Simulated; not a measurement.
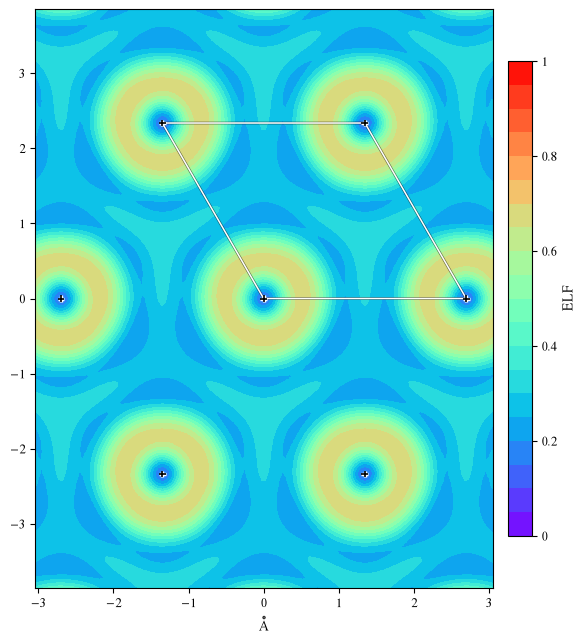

The electron localisation function on a plane through atoms (crosses mark nuclei in the plane).

These are results of an electronic-structure code, DFT PBE+D3(BJ), scalar-relativistic, plane waves, PAW, not measurements.

Candidates:
A. Ru₃₂CO (slab), a = 5.40 Å, b = 8.53 Å, c = 27.94 Å, α = 90.00°, β = 90.00°, γ = 90.00°. Relaxed with some atoms or directions held in place (force components of up to 0.8 eV/Å remain); computed without spin polarisation.
B. Ru, a = 2.70 Å, b = 2.70 Å, c = 4.27 Å, α = 90.00°, β = 90.00°, γ = 120.00°. Space group P6₃/mmc; computed without spin polarisation.

Q: Which system is this?

A: Candidate B: Ru on the (001) plane of the conventional cell, which holds Ru. Ru–Ru (2.70 Å): the ELF is about 0.30 at the midpoint.

Of two timed runs behind this (inputs of 2 to 34 atoms), the shorter took 15 s of wall time and the longer 11 min, on 2 to 8 threads of Intel Xeon Platinum 8259CL (Skylake/Cascade Lake). The hosts were shared, and the program was a development build.
